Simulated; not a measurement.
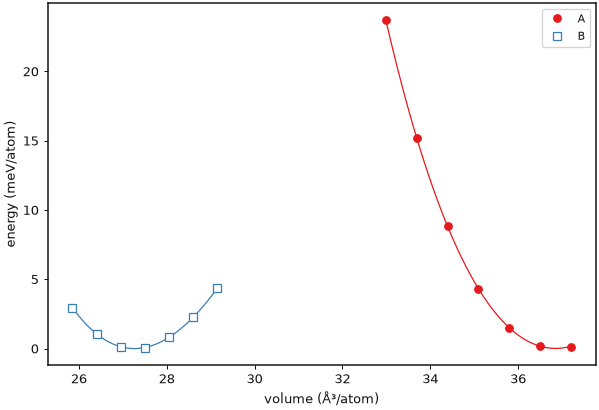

The figure compares two calculations of the energy against volume, each curve from its own zero. The first is for RbCl, space group Fm-3m (No. 225).

The cell holds 2 atoms.

Calculation: plane-wave DFT, no spin polarisation; energies at scaled volumes of the given cell, shape and fractions fixed, counted from the fit's minimum, third-order Birch-Murnaghan fit. Level: PBE0.

k mesh 4×4×4; occupations Fermi–Dirac; smearing width 0.05 eV; potentials built-in PAW; wave cutoff 420 eV; density cutoff 1680 eV.

In the second, Cl is replaced by H on all its sites, which gives RbH in the same structure. The second calculation uses k mesh 6×6×6.

Which of A and B is the second calculation, and what did the change do?

B. The equilibrium volume falls from 36.85 to 27.26 Å³/atom (−26 %) and the bulk modulus falls from 15.0 to 11.9 GPa (−21 %).

V0 and the bulk modulus come from third-order Birch–Murnaghan fits.

Of two timed runs behind this (PBE0 equation of state; inputs of 2 atoms), the shorter took 35 s of wall time and the longer 88 s, on 2 threads of AMD EPYC 7R13 (Zen 3). The hosts were shared, so the times are rough. The program was a development build.
